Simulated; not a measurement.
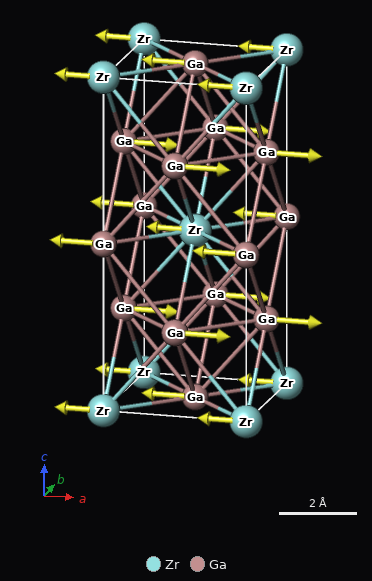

Normal modes of solid ZrGa$_{3}$, space group I4/mmm (No. 139), at the zone centre. The optical levels lie at 55, 103 (×2), 138, 167 (×2), 213, 249 (×2) cm⁻¹. One mode is drawn. The yellow arrows give the relative displacements of the atoms. Style: ball-and-stick. Shown: the conventional cell (2 times the calculation's cell), slightly off an axis. Lengths and directions refer to the drawn axes.

Level of theory: DFT PBEsol, scalar-relativistic, plane waves, PAW. (plane-wave cutoff 420 eV; k-point mesh 14 × 14 × 14; occupations fermi dirac; smearing width 0.15 eV; no spin polarisation)

The frequencies depend somewhat on the k-mesh and the smearing.

Which of these frequencies is the drawn mode's?

Answer. The level at 103 cm⁻¹. This is the E_u mode (doubly degenerate; one member of the set is drawn), optical level 2 of 6, counted from below, infrared-active by symmetry. The Ga (4d) sublattice moves against the Ga (2b) and Zr sublattices, along a; the kinetic energy is shared as Ga 78 %, Zr 22 %. In this calculation the crystal has no gap, so free carriers would screen its infrared response.
